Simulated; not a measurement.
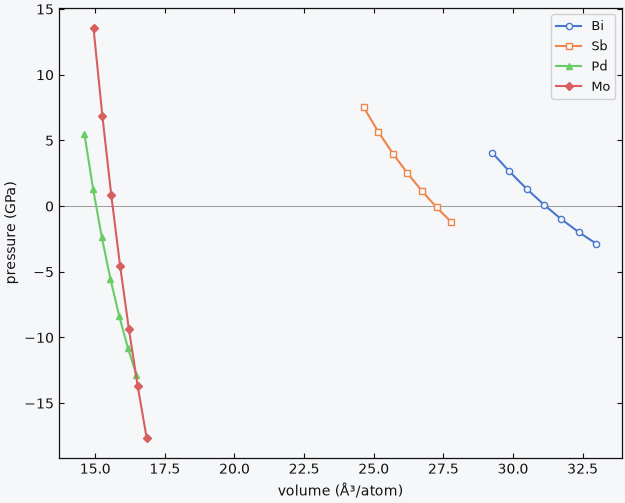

The figure shows the pressure against volume, with one curve for each element, for Bi, Mo, Pd and Sb (all in space group Im-3m (No. 229)).

Calculation: all-electron LAPW DFT, no spin polarisation; energies at scaled volumes of the given cell, shape and fractions fixed, counted from the fit's minimum, third-order Birch-Murnaghan fit. Level: r2SCAN.

| setting | value |
| --- | --- |
| occupations | Fermi–Dirac |
| smearing width | 0.05 eV |
| potentials | all electron LAPW, scalar relativistic |

Settings that differ: Bi: k mesh 9×9×9; Sb: k mesh 10×10×10; Pd: k mesh 12×12×12; Mo: k mesh 12×12×12.

Tabulate the plotted points.

Bi:
```tsv
volume (Å³/atom)	pressure (GPa)
29.25	4.08
29.87	2.64
30.49	1.31
31.12	0.10
31.74	-1.00
32.36	-1.98
32.98	-2.85
```

Sb:
```tsv
volume (Å³/atom)	pressure (GPa)
24.64	7.52
25.16	5.66
25.69	4.00
26.21	2.50
26.74	1.14
27.26	-0.10
27.79	-1.21
```

Pd:
```tsv
volume (Å³/atom)	pressure (GPa)
14.61	5.46
14.93	1.28
15.24	-2.37
15.55	-5.56
15.86	-8.34
16.17	-10.77
16.48	-12.87
```

Mo:
```tsv
volume (Å³/atom)	pressure (GPa)
14.94	13.54
15.26	6.87
15.57	0.87
15.89	-4.53
16.21	-9.38
16.53	-13.73
16.85	-17.63
```

Note: spin-orbit coupling left out, heavy elements (Bi).

Timing: 4 timed runs behind this (r2SCAN equation of state) took 12 to 58 s of wall time each, on one thread of various AMD EPYC and Arm Neoverse processors. The hosts were shared, and the program was a development build.
